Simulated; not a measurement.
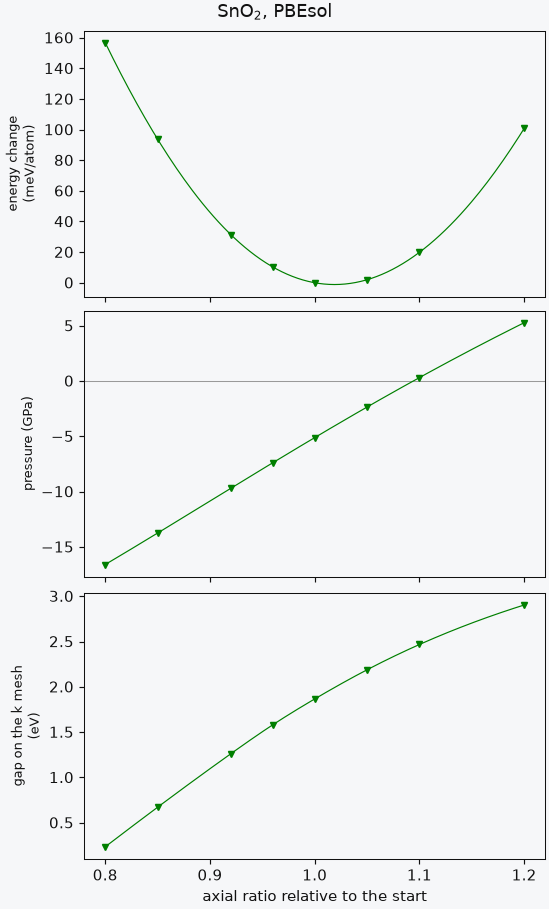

The picture above shows the energy change, pressure and gap on the k mesh against relative axial ratio for SnO₂, space group R-3m (No. 166).

Starting cell:
```
CELL_PARAMETERS angstrom
1.61709 0.93363 4.80059
-1.61709 0.93363 4.80059
0.00000 -1.86726 4.80059
ATOMIC_POSITIONS crystal
Sn 0.50000 0.50000 0.50000
O 0.23717 0.23717 0.23717
O 0.76283 0.76283 0.76283
```

How it was computed, with an electronic-structure code: deformation of a crystal at fixed volume, lengths along the axis scaled against those across it, fractional coordinates fixed, by plane-wave density functional theory with PAW datasets, free energies less that of the undisturbed cell, pressure positive in compression; scalar-relativistic. Level: PBEsol, no spin polarisation.

- wave cutoff: 420 eV
- k mesh: 12×12×12
- occupations: Gaussian
- smearing width: 0.05 eV
- k shift: (0, 0, 0) (mesh steps)
- start: as given
- path: axial
- axis direction: (0, 0, 1) (Cartesian unit vector)

Q: At which relative axial ratio is the energy change least?

A: The lowest computed point is at relative axial ratio 1.00 (0 meV/atom).

Q: What does the pressure do across the range?

A: It rises from −16.6 GPa at relative axial ratio 0.80 to 5.3 GPa at 1.20, and changes sign near 1.09.

Caveats: reference crystal is not relaxed; the atomic fractions, and in a volume scan the shape, are frozen while scaling, which makes layered, chain and framework solids too stiff.

Time and hardware: 8 of the runs behind this (PBEsol single point; inputs of 3 atoms) needed 12 to 14 s of wall time each (median 13 s), on one thread (processor not recorded). Launch command: `dft run input.yaml --threads 1 --pin off --max-ram 1228MiB --backend cpu --events-out ev --progress --plain --runs-dir out`. The program was a development build.
